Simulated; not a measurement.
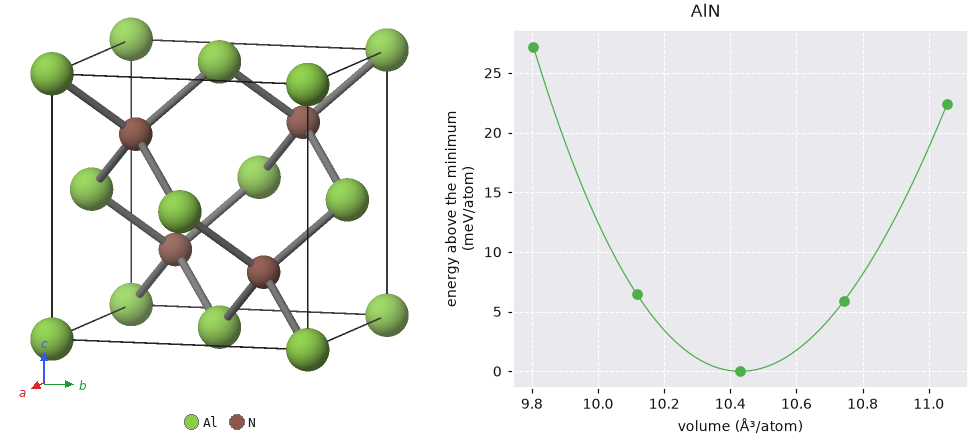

The figure shows the energy above the minimum against volume for AlN, space group F-43m (No. 216). The conventional cell is drawn beside the plot.

The given structure:
```
CELL_PARAMETERS angstrom
0.00000 2.18490 2.18490
2.18490 0.00000 2.18490
2.18490 2.18490 0.00000
ATOMIC_POSITIONS crystal
Al 0.00000 0.00000 0.00000
N 0.75000 0.75000 0.75000
```

Method: third-order Birch-Murnaghan fit to density functional energies at scaled volumes of the given relaxed cell, shape and atoms relaxed at each volume (as far as symmetry leaves them free); energies count from the fitted minimum; plane waves with PAW datasets, Γ-centred k mesh. Level: r2SCAN, no spin polarisation.

- wave cutoff: 500 eV
- k mesh: 10×10×10
- occupations: Gaussian
- smearing width: 0.02 eV

From this curve and the settings, what does the calculation give for the pressure and gap on the k mesh at the same points?

The pressure falls from 14.65 GPa at volume 9.804 Å³/atom to −10.96 GPa at 11.056 Å³/atom, and changes sign near 10.43 Å³/atom. The gap on the k mesh stays open and runs from 3.990 eV at volume 9.804 Å³/atom to 3.890 eV at 11.056 Å³/atom.

```
volume (Å³/atom)  pressure (GPa)  gap on the k mesh (eV)
           9.804           14.65                   3.990
          10.117            6.79                   3.966
          10.430            0.00                   3.941
          10.743           -5.88                   3.916
          11.056          -10.96                   3.890
```

Wall times with 2 atoms in the input, where recorded: r2SCAN single point (4 runs), 2 to 2.6 s each; r2SCAN cell relaxation, 7.2 s. They ran on one thread of Arm Neoverse V2. Launch command: `dft run input.yaml --threads 1 --pin off --max-ram 2560MiB --backend cpu --events-out ev --progress --plain --runs-dir out`. Each time covers all that its run computed. The hosts were shared, so the times are rough. The program was a development build.
